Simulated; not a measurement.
YSe: several calculations on one system

Part 1: Vibrations

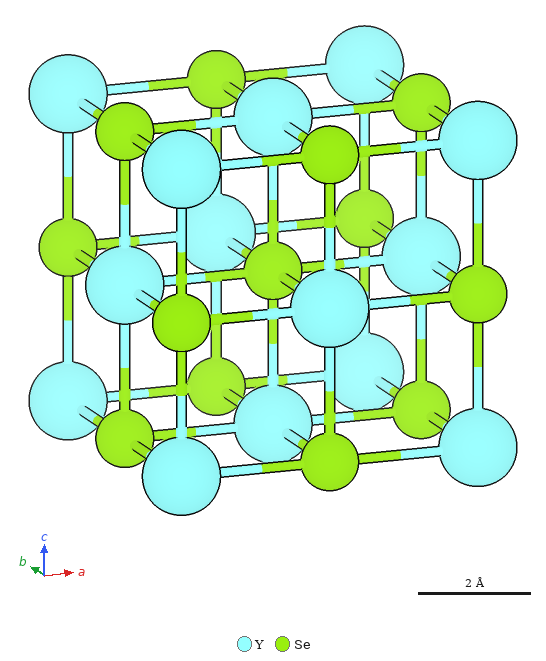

Normal modes of solid YSe, space group Fm-3m (No. 225), at the zone centre. Style: ball-and-stick. Shown: the conventional cell (4 times the calculation's cell), slightly off an axis. Lengths and directions refer to the drawn axes.

Method: DFT PBEsol, scalar-relativistic, plane waves, PAW. (plane-wave cutoff 420 eV; k-point mesh 12 × 12 × 12; occupations fermi dirac; smearing width 0.15 eV; no spin polarisation)

The frequencies depend somewhat on the k-mesh and the smearing.

### Give the spectrum at this point.

The calculation's cell holds 2 atoms, so there are 3 optical modes, in 1 level. The optical modes span T₁u. No level is unstable.

```
level  symmetry  frequency (cm⁻¹)         activity
    1       T₁u               211  infrared-active
```

In this calculation the crystal has no gap, so free carriers would screen its infrared response.

The displacement patterns (one member of each degenerate set):

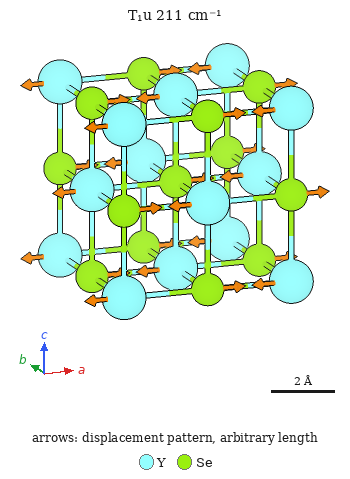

Part 2: Vibrations

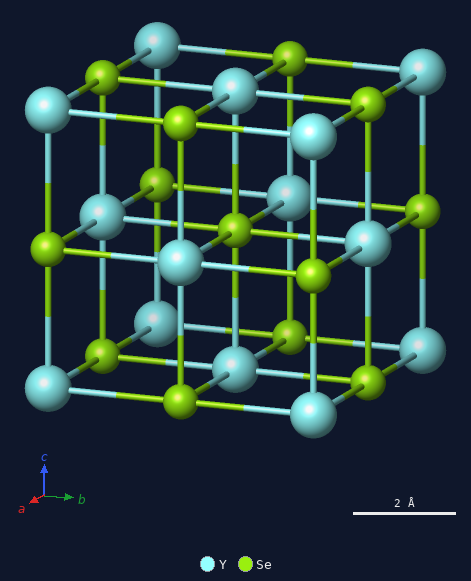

Phonons of a crystal of YSe at 0.98 times its rest volume, space group Fm-3m (No. 225), at the zone centre. A ball-and-stick model of the conventional cell (4 times the calculation's cell), seen slightly off an axis. Lengths and directions refer to the drawn axes.

Theory: DFT PBEsol, scalar-relativistic, plane waves, PAW.

The input:
```yaml
crystal:
  lattice:
    - [0.0, 2.8274270414, 2.8274270414]
    - [2.8274270414, 0.0, 2.8274270414]
    - [2.8274270414, 2.8274270414, 0.0]
  atoms:
    - { symbol: "Y", position: [0.0, 0.0, 0.0] }
    - { symbol: Se, position: [0.5, 0.5, 0.5] }
basis:
  ecutwfc: 420
kpoints:
  mp_grid: { grid: [12, 12, 12] }
hamiltonian:
  xc: pbesol
scf:
  occupations: { method: fermi_dirac, width: 0.15 }
output:
  eigenvalues: true
phonons:
  method: dfpt
  eigenvectors: true
```

Command:
```bash
dft run input.yaml --threads 1 --pin off --max-ram 3072MiB --backend cpu --events-out ev --progress --plain --runs-dir out
```

The frequencies depend somewhat on the k-mesh and the smearing.

Question: List the optical modes.

Answer: The calculation's cell holds 2 atoms, so there are 3 optical modes, in 1 level. The optical modes span T₁u. No level is unstable.

| level | symmetry | frequency (cm⁻¹) | activity |
| --- | --- | --- | --- |
| 1 | T₁u | 219 | infrared-active |

In this calculation the crystal has no gap, so free carriers would screen its infrared response.

The modes drawn as arrows (one member of each degenerate set):

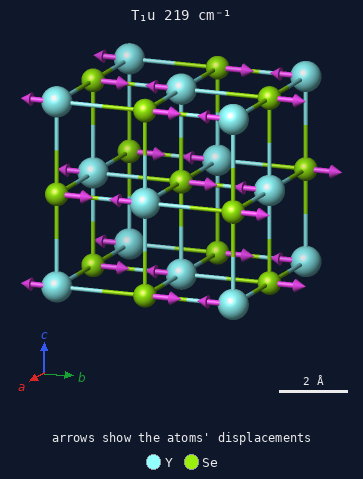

Part 3: One mode

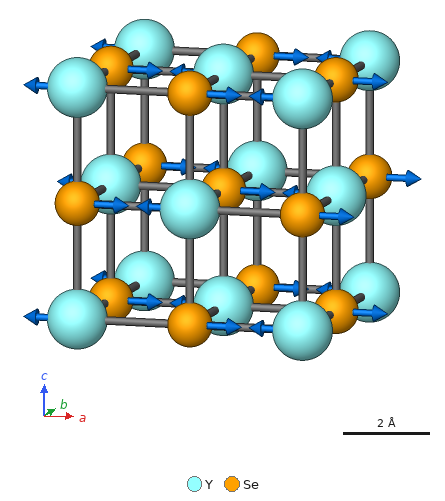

One vibrational mode of solid YSe relaxed at 10 GPa at the zone centre. The blue arrows are the displacements of the atoms (eigenvector over the root of the mass), of arbitrary overall length and sign. Style: ball-and-stick. Shown: the conventional cell (4 times the calculation's cell), slightly off an axis. Lengths and directions refer to the drawn axes.

The calculation used DFT PBEsol, scalar-relativistic, plane waves, PAW. Set-up: plane-wave cutoff 420 eV; k-point mesh 14 × 14 × 14; occupations fermi dirac; smearing width 0.15 eV; target pressure 10 GPa; no spin polarisation.

The frequencies depend somewhat on the k-mesh and the smearing.

**What mode is this, and where does it lie in the spectrum?**

This is the T₁u mode (triply degenerate; one member of the set is drawn) at 7.50 THz, the only optical level, infrared-active by symmetry. The Se sublattice moves against the Y sublattice, along a; it stretches short Se–Y bonds (2.76 Å); the kinetic energy is shared as Se 53 %, Y 47 %. In this calculation the crystal has no gap, so free carriers would screen its infrared response.

Cost: 3 timed runs behind this (PBEsol phonon) took 47 to 56 s of wall time each, on one thread of Arm Neoverse V1. The hosts were shared, so the times are rough. The program was a development build.
